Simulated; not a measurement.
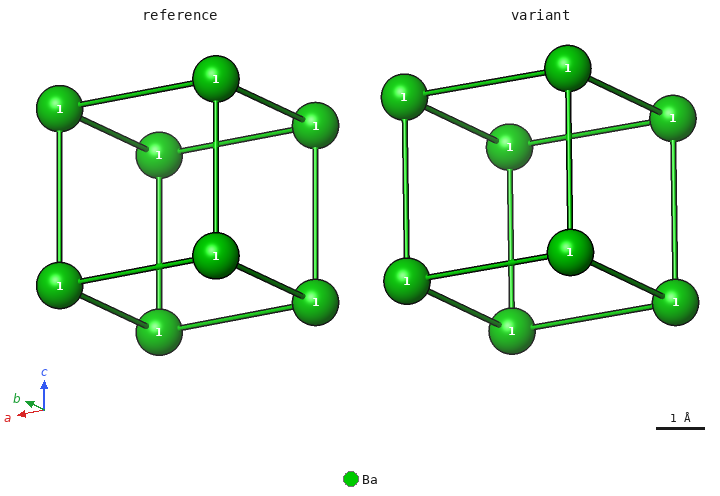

Left: a symmetric starting cell of Ba. Right: the same structure after one change, at the same scale. A ball-and-stick model of the cell of the calculation, seen from a free direction.

Level of theory: DFT PBE, scalar-relativistic, plane waves, PAW. (plane-wave cutoff 420 eV; k-point mesh 9 × 9 × 9; occupations gaussian; smearing width 0.1 eV; no spin polarisation)

Which change leads from the left to the right?

Answer. The cell is strained by +5.9 % along [1 1 1] and +2.9 % across it (volume +12.2 %), the atoms keeping their fractional coordinates. No relaxation follows. The starting cell wasn't computed here and needn't be at equilibrium, so the pressure needn't be due to the change alone.

And its effect?

Answer. Some distances before and after: Ba–Ba 3.918 → 4.072 Å. The space group (tolerance 0.01 Å) goes from Pm-3m (No. 221) to R-3m (No. 166). The pressure is −0.6 GPa (not all of it need come from the change, since the unchanged cell can be under pressure at this level too). The principal stresses (compression positive) are −0.4 GPa along [1 1 1] and −0.7 GPa across it. All forces vanish by symmetry.

Time and hardware: the PBE single point behind this took 8.1 s (wall time) on one thread (processor not recorded). Command: `dft run input.yaml --threads 1 --pin off --max-ram 1331MiB --backend cpu --events-out ev --progress --plain --runs-dir out`. The program was a development build.
